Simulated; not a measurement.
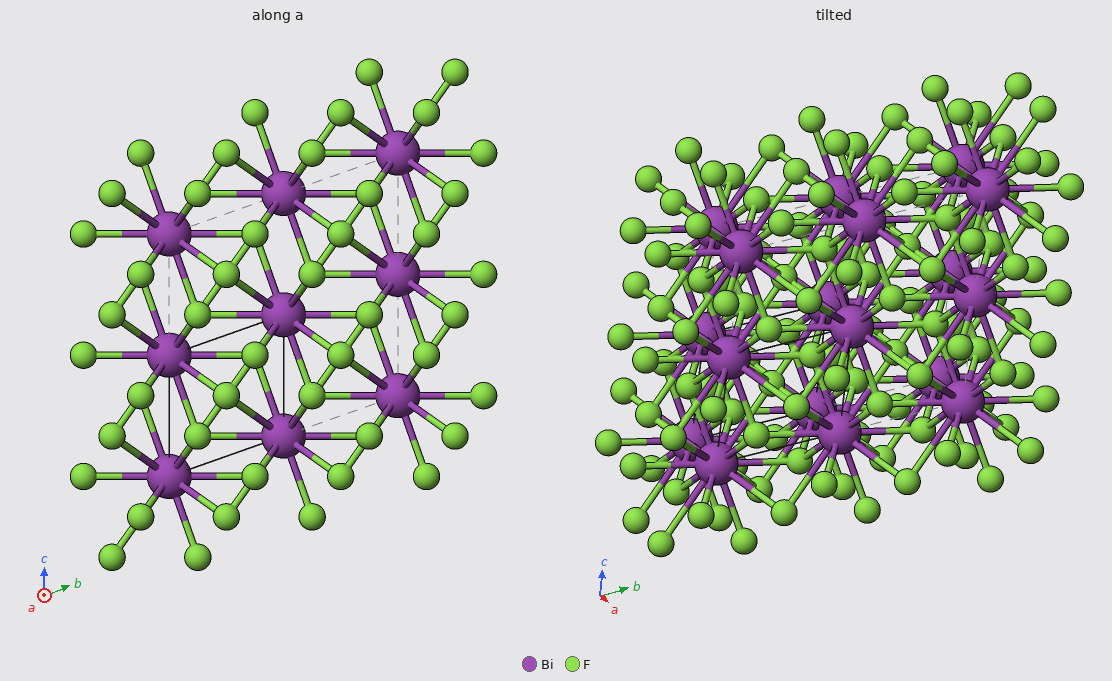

Structure drawing (ball-and-stick), viewed along the a axis and slightly off an axis. The simulation cell (solid box) is repeated to 1×2×2 cells. Some atoms of the next cells are drawn as well.

Full input:
```yaml
crystal:
  lattice:
    - [0.0, 2.661238, 2.661238]
    - [2.661238, 0.0, 2.661238]
    - [2.661238, 2.661238, 0.0]
  atoms:
    - { symbol: Bi, position: [0.0, 0.0, 0.0] }
    - { symbol: F, position: [0.5, 0.5, 0.5] }
    - { symbol: F, position: [0.25, 0.25, 0.25] }
    - { symbol: F, position: [0.75, 0.75, 0.75] }
basis:
  ecutwfc: 420
kpoints:
  mp_grid: { grid: [8, 8, 8] }
hamiltonian:
  xc: pbesol
scf:
  occupations: { method: gaussian, width: 0.05 }
output:
  forces: true
  stress: true
  eigenvalues: true
```

Run with DFT PBEsol, scalar-relativistic, plane waves, PAW and these settings: wavefunction cutoff 420 eV, k-points on an 8×8×8 grid, Gaussian smearing of 0.05 eV, no spin polarisation.

Q: Classify it as metallic or gapped, with the value.

A: An insulator at this level, with a gap of 5.17 eV on the k-mesh (the true edges may lie between mesh points, so the gap can be somewhat smaller).

Q: What is the computed pressure?

A: The computed pressure is 47.2 GPa (compressed: it would expand).

The structure was taken from a measured structure from the Crystallography Open Database. The cell was then strained or its atoms displaced on purpose. It was the input of a calculation with the program.

At this level of theory the cell isn't at rest (compressed, at 47 GPa), so its distances can differ from those at equilibrium, the more so the softer the solid.

Time and hardware: the PBEsol single point behind this (4 atoms in its input) needed 1.3 s on one thread (processor not recorded). The program was a development build.
